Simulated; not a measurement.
SrMg2Sb2

```
Sr Mg Sb
1.0
     4.70000    0.00000    0.00000
    -2.35000    4.07032    0.00000
     0.00000    0.00000    7.83000
Sr Mg Sb
1 2 2
Cartesian
  0.0000 0.0000 0.0000
  0.0000 2.7136 4.9219
  2.3500 1.3568 2.9081
  0.0000 2.7136 2.0131
  2.3500 1.3568 5.8169
```

Space group P-3m1.

Theory: DFT PBE, plane waves, PAW.

In a PAW calculation such maps are meaningful between the atoms, not at the nuclei.

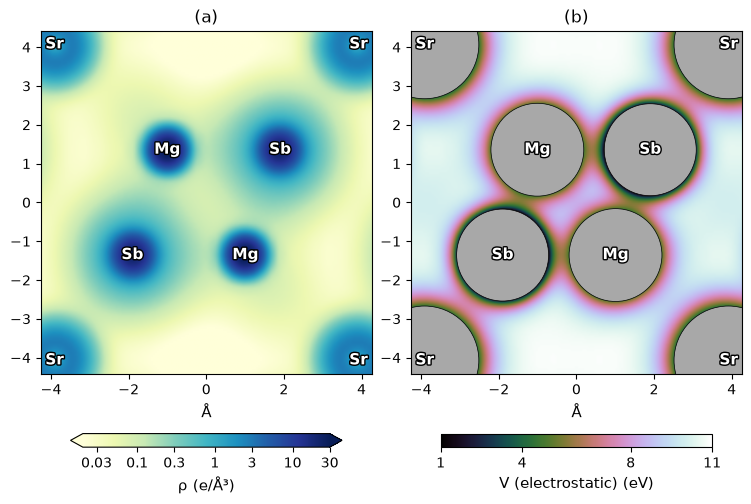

Figure 1. (a) valence electron density; (b) electrostatic potential energy of an electron on the (110) plane of the conventional cell. Grey discs cover the atomic cores in the potential map.

> Read the bonding off the picture.

The section cuts through Sr, Mg and Sb sites. Mg–Sb (2.86 Å): ρ at the midpoint is about 0.26 e/Å³. Sr–Sb (3.38 Å): the density is about 0.13 e/Å³ at the midpoint, with its minimum of 0.12 e/Å³ about 1.5 Å from Sr. Mg–Sb (2.91 Å): ρ at the midpoint is about 0.24 e/Å³, with its minimum of 0.16 e/Å³ about 1.1 Å from Mg. Between the atoms the lowest density in this plane is 0.009 e/Å³. Outside the cores the potential energy rises away from the atoms and is highest about 2.7 Å from the nearest atoms; its zero is arbitrary.

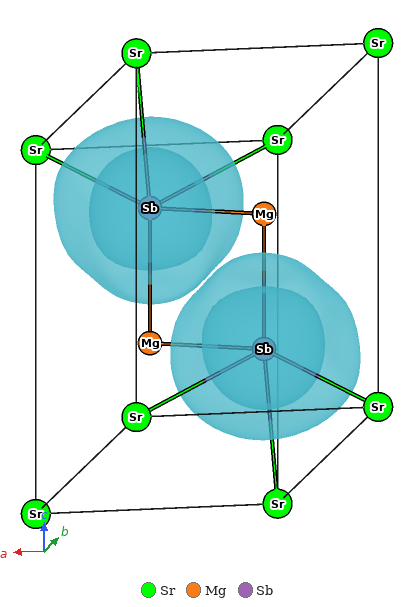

Figure 2. Isosurface of the electron localisation function at 0.55 (cyan), seen at an oblique angle. Only the valence region is drawn (cores and ρ < 0.01 e/Å³ removed). Sticks mark near contacts.

> Identify the bonds, lone pairs and shells in this picture.

At this value the surface marks out two regions wrapped around Sb (the valence shell of each), counted in one cell of 5 atoms. Any copies at cell faces, edges or corners count once.


Mg–Sb (2.86 Å): the ELF peaks at about 0.75 in the valence shell of Sb, 1.5 Å from its nucleus, and is about 0.75 at the midpoint. Sr–Sb (3.38 Å): the ELF peaks at about 0.65 in the valence shell of Sb, 1.4 Å from its nucleus, and drops to about 0.10 between the two atoms.

> Does the calculation give a band gap?

It is gapped, with a Kohn–Sham gap of 0.97 eV on the k-point mesh, an upper bound to the gap of this method.

Run time: the run behind this (5 atoms in its input) needed 8.3 s on one thread (processor not recorded). The program was a development build.
